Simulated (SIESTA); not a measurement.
## A series of single points on Bi

System: Bi (2 atoms in the cell).
Method: Kohn-Sham DFT of a periodic cell, LDA, PseudoDojo 0.4 standard, converted to PSML, no spin polarisation (SIESTA 5.4.2).

The 7 runs differ only in the geometry, by an even scaling of the cell at fixed fractional positions. The structure derives from a Materials Project entry.

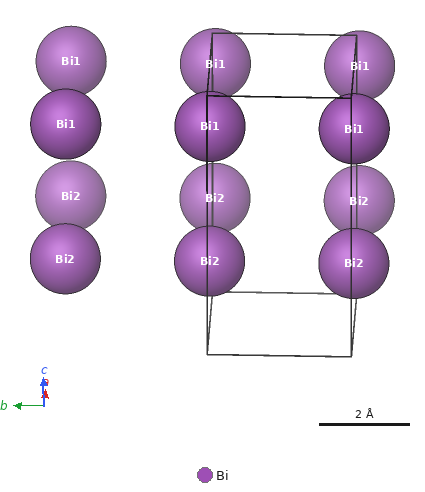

Figure 1. The structure of run 4 (spheres-only view of the cell of the calculation, repeated 2 × 2 × 1, seen at an oblique angle; atoms are numbered from 1 in the order of the input).

### Input of run 4
```
SystemName                      Bi
SystemLabel                     Bi
NumberOfSpecies                 1
NumberOfAtoms                   2
%block ChemicalSpeciesLabel
  1  83 Bi
%endblock ChemicalSpeciesLabel

LatticeConstant                 1.0 Ang
%block LatticeVectors
     3.2383762460     0.0000000000     0.0000000000
     0.0000000000     3.2216433200     0.0000000000
    -0.0804548793     0.0000000000     6.4438887882
%endblock LatticeVectors
AtomicCoordinatesFormat         Fractional
%block AtomicCoordinatesAndAtomicSpecies
     0.5442472500     0.0000000000     0.7495778900  1  Bi
     0.4557527500     0.0000000000     0.2504221100  1  Bi
%endblock AtomicCoordinatesAndAtomicSpecies

%block kgrid.MonkhorstPack
    8   0   0  0.0
    0   8   0  0.0
    0   0   4  0.0
%endblock kgrid.MonkhorstPack
XC.Functional                   LDA
XC.Authors                      PW92
PAO.BasisSize                   DZP
PAO.EnergyShift                 0.003 Ry
Mesh.Cutoff                     500 Ry
OccupationFunction              FD
ElectronicTemperature           0.05 eV
MaxSCFIterations                120
SCF.MustConverge                false
SCF.Mixer.Method                Pulay
SCF.Mixer.Weight                0.25
SCF.Mixer.History               8
SCF.DM.Tolerance                5.0e-05
SCF.H.Tolerance                 1.0e-03 eV
WriteForces                     true
Charge.Mulliken                 end
%block PAO.Basis
  Bi 4
  n=6 0 2
    5.772 0.000
  n=6 1 2
    8.049 0.000
  n=5 2 2
    3.889 0.000
  n=6 2 1
    8.049
%endblock PAO.Basis
```

Command:
```bash
siesta < Bi.fdf > Bi.out 2>&1
```

Lattice vectors (Å) and fractional positions of run 4:
```
   3.238376    0.000000    0.000000
   0.000000    3.221643    0.000000
  -0.080455    0.000000    6.443889
Bi  0.544247  0.000000  0.749578
Bi  0.455753  0.000000  0.250422
```

Run 3 differs from it as follows:
```diff
-     3.2383762460     0.0000000000     0.0000000000
-     0.0000000000     3.2216433200     0.0000000000
-    -0.0804548793     0.0000000000     6.4438887882
+     3.2166415224     0.0000000000     0.0000000000
+     0.0000000000     3.2000209013     0.0000000000
+    -0.0799148974     0.0000000000     6.4006399093
```

### Results, with one run withheld

| run | volume per atom (Å³) | free energy per atom, from the lowest run given (meV) | pressure (GPa) |
| --- | --- | --- | --- |
| 1 | 31.597 | 6.25 | 2.19 |
| 2 | 32.270 | 0.00 | 0.85 |
| 3 | 32.942 | ? | ? |
| 4 | 33.614 | 2.54 | −1.34 |
| 5 | 34.286 | 10.18 | −2.28 |
| 6 | 34.959 | 21.46 | −3.07 |
| 7 | 35.631 | 35.96 | −3.81 |

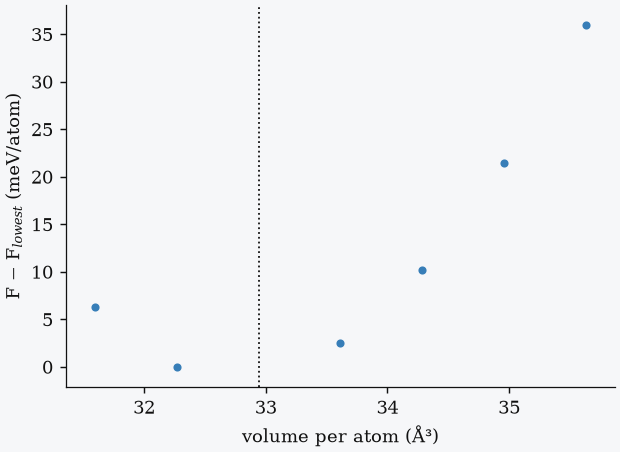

Figure 2. Free energy per atom of the runs given; the dotted line marks run 3.

Estimate the energy of run 3 from the others.

A cubic polynomial in V^(−2/3) (the Birch–Murnaghan form), fitted to the 6 runs given, misses them by at most 0.01 meV per atom. With x = V^(−2/3) − 0.09589 Å⁻², it reads F = 3.0877 − 4758.9 x + 1.3013e+06 x² + 5.6906e+06 x³ (meV per atom). At run 3 it gives −1.03 meV per atom, and the run itself gives −1.04. The slope of the fit gives a pressure −dF/dV of −0.32 GPa there, and the run prints −0.32 GPa. The fit has its minimum at 32.747 Å³ per atom, where V d²F/dV² gives 55.3 GPa. Cell shape and fractional positions are held, so this is the stiffness under even scaling; the relaxed bulk modulus wasn't computed.

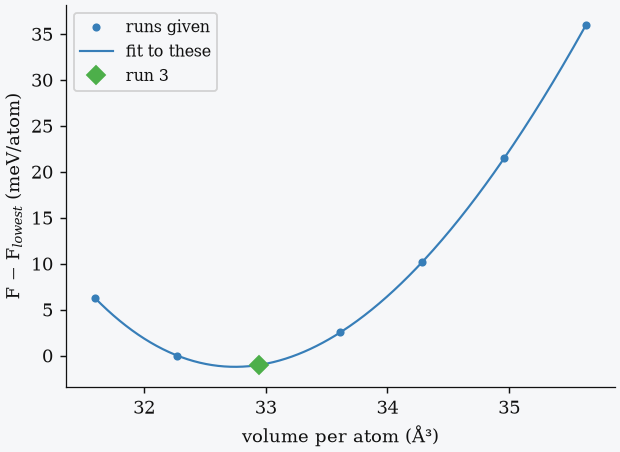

Figure 3. The fit and the withheld run.

### Some lines of the output (run 3)
```
[...]
outcell: Cell volume (Ang**3)        :     65.8838
stepf: Fermi-Dirac step function
siesta: Etot    =     -4457.529287
siesta: FreeEng =     -4457.543470
        iscf     Eharris(eV)        E_KS(eV)     FreeEng(eV)     dDmax    Ef(eV) dHmax(eV)
siesta: E_KS(eV) =            -4457.5883
siesta: E_KS - E_eggbox =     -4457.5883
siesta: Etot    =     -4457.588285
siesta: FreeEng =     -4457.602491
siesta:         Fermi =      -4.340388
siesta: Cell volume =         65.883835 Ang**3
    Orbital volume contribution        =           2.378617 eV
```

Notes: Points of doubt noted for this run: mulliken charges of long orbitals. Spin–orbit coupling is left out, which matters for Bi. With a small basis of atomic orbitals these values can differ much from converged plane-wave results.

Run times: 7 timed runs behind this (LDA single point; inputs of 2 atoms) needed 19 to 22 s of wall time each (median 20 s), on one thread of Intel Xeon 6975P-C (Granite Rapids). The hosts were shared with other jobs, which can slow a run.
